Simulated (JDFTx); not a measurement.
**ZrH2: 7 runs along one coordinate**

System: ZrH2 (3 atoms in the cell).
Method: Kohn-Sham DFT of a periodic cell, PBE, PseudoDojo-SR-PBE-0.5-standard, no spin polarisation (JDFTx 1.7.0 (patched build)).

The 7 runs differ only in the geometry, by an even scaling of the cell at fixed fractional positions. The structure derives from a Materials Project entry.

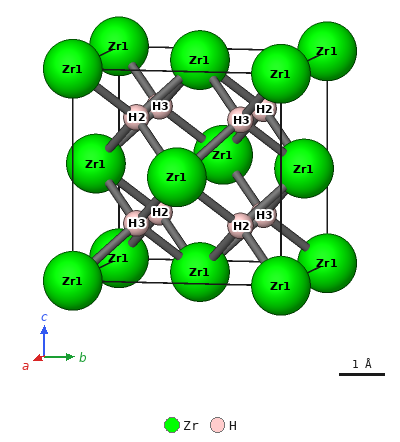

Figure 1. The structure of run 4 (ball-and-stick view of the cell 4 times as large as that of the calculation, set on its symmetry axes, seen slightly off an axis; atoms are numbered from 1 in the order of the input).

## Input of run 4
```
lattice \
    0.0000000000     4.5527754226     4.5527754226 \
    4.5527754226     0.0000000000     4.5527754226 \
    4.5527754226     4.5527754226     0.0000000000
coords-type Lattice
ion Zr     0.0000000000     0.0000000000     0.0000000000 1
ion H      0.2500000000     0.2500000000     0.2500000000 1
ion H      0.7500000000     0.7500000000     0.7500000000 1

ion-species pseudo/Zr.upf
ion-species pseudo/H.upf
elec-cutoff 36 288
elec-ex-corr gga-PBE
kpoint-folding 10 10 10
elec-smearing Fermi 0.0018374661
elec-n-bands 13
electronic-SCF nIterations 100 energyDiffThreshold 1e-09
electronic-minimize nIterations 30 energyDiffThreshold 1e-7
forces-output-coords Cartesian

dump-name run.$VAR
dump End Ecomponents EigStats BandEigs Kpoints Forces Stress
```

Command:
```bash
jdftx -c 1 -i ZrH2.in -o ZrH2.out
```

Lattice vectors (Å) and fractional positions of run 4:
```
   0.000000    2.409225    2.409225
   2.409225    0.000000    2.409225
   2.409225    2.409225    0.000000
Zr  0.000000  0.000000  0.000000
H   0.250000  0.250000  0.250000
H   0.750000  0.750000  0.750000
```

Run 5 differs from it as follows:
```diff
-    0.0000000000     4.5527754226     4.5527754226 \
-    4.5527754226     0.0000000000     4.5527754226 \
-    4.5527754226     4.5527754226     0.0000000000
+    0.0000000000     4.5829271318     4.5829271318 \
+    4.5829271318     0.0000000000     4.5829271318 \
+    4.5829271318     4.5829271318     0.0000000000
```

## Results, with one run withheld

| run | volume per atom (Å³) | free energy per atom, from the lowest run given (meV) | pressure (GPa) |
| --- | --- | --- | --- |
| 1 | 8.763 | 12.37 | 8.29 |
| 2 | 8.950 | 4.65 | 4.94 |
| 3 | 9.136 | 0.65 | 1.91 |
| 4 | 9.323 | 0.00 | −0.83 |
| 5 | 9.509 | ? | ? |
| 6 | 9.696 | 7.51 | −5.55 |
| 7 | 9.882 | 15.12 | −7.57 |

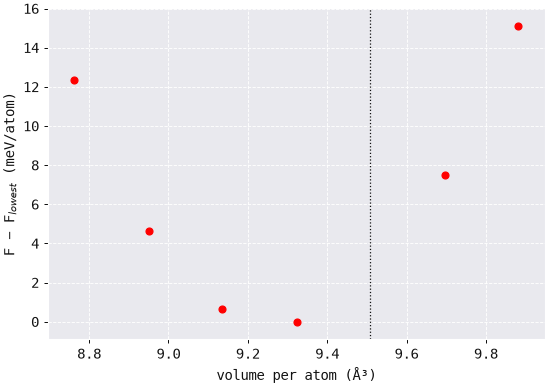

Figure 2. Free energy per atom of the runs given; the dotted line marks run 5.

What should run 5 give?

A cubic polynomial in V^(−2/3) (the Birch–Murnaghan form), fitted to the 6 runs given, misses them by under 0.01 meV per atom. With x = V^(−2/3) − 0.22648 Å⁻², it reads F = −0.13589 − 57.468 x + 1.6884e+05 x² − 46488 x³ (meV per atom). At run 5 it gives 2.37 meV per atom, and the run itself gives 2.38. The slope of the fit gives a pressure −dF/dV of −3.26 GPa there, and the run prints −3.30 GPa. The fit has its minimum at 9.268 Å³ per atom, where V d²F/dV² gives 133 GPa: the bulk modulus at this level, since symmetry fixes the shape and the positions.

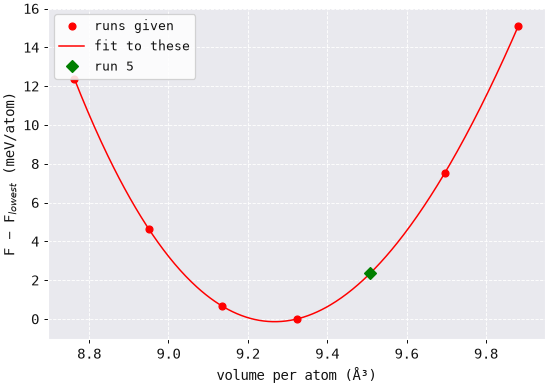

Figure 3. The fit and the withheld run.

## Some lines of the output (run 5)
```
[...]
unit cell volume = 192.512
     Etot =      -48.5987949472534240
        F =      -48.5993123427896521
	HOMO-LUMO gap: +0.001792
	Optical gap  : +0.001792 at state 14 ( [ +0.000000 +0.100000 -0.100000 ] spin 0 )
```

Run times: 7 timed runs behind this (PBE equation of state; inputs of 3 atoms) took 38 to 39 s of wall time each (median 38 s), on one thread of Arm Neoverse V2. The hosts were shared, so the times are rough.
